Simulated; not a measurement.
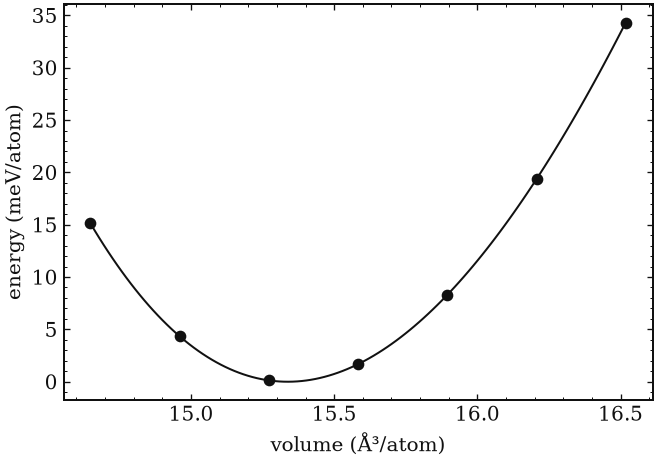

The plot gives the computed energy against volume for ZnAu, space group Pm-3m (No. 221).

Structure:
```
Au Zn
1.0
     3.14700    0.00000    0.00000
     0.00000    3.14700    0.00000
     0.00000    0.00000    3.14700
Au Zn
1 1
Direct
  0.00000 0.00000 0.00000
  0.50000 0.50000 0.50000
```

How it was computed, with an electronic-structure code: all-electron LAPW DFT, no spin polarisation; energies at scaled volumes of the given cell, shape and fractions fixed, counted from the fit's minimum, third-order Birch-Murnaghan fit. Level: PBEsol.

- k mesh: 8×8×8
- occupations: Fermi–Dirac
- smearing width: 0.05 eV
- potentials: all electron LAPW, scalar relativistic
- program settings: basis error eV/atom 0.0005

This calculation gives: equilibrium volume 15.34 Å³/atom and bulk modulus 142 GPa.

Now Au is replaced by Cu on all its sites, which gives ZnCu in the same structure. The second calculation uses k mesh 9×9×9. What happens?

The equilibrium volume falls from 15.34 to 12.32 Å³/atom (−20 %) and the bulk modulus falls from 142 to 136 GPa (−4.2 %).

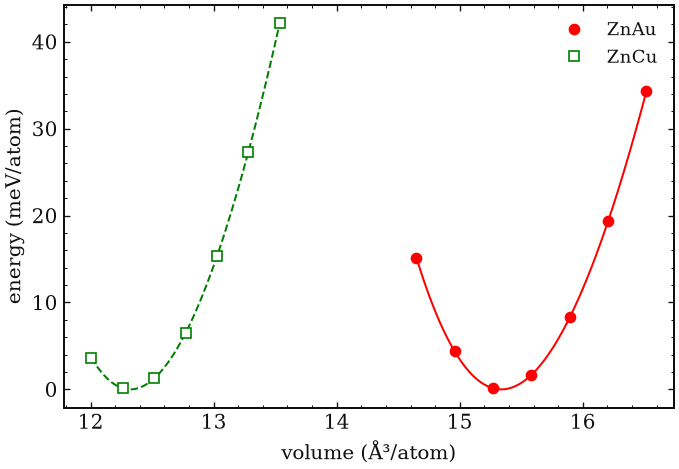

The two results together.

For ZnAu, limits of the calculation: spin-orbit coupling left out, heavy elements.

V0 and the bulk modulus come from third-order Birch–Murnaghan fits.

Cost: of two timed runs behind this (PBEsol equation of state; inputs of 2 atoms), the shorter needed 82 s of wall time and the longer 2.1 min, on one thread of AMD EPYC 7R43 (Zen 3) or Arm Neoverse V1. The hosts were shared, and the program was a development build.
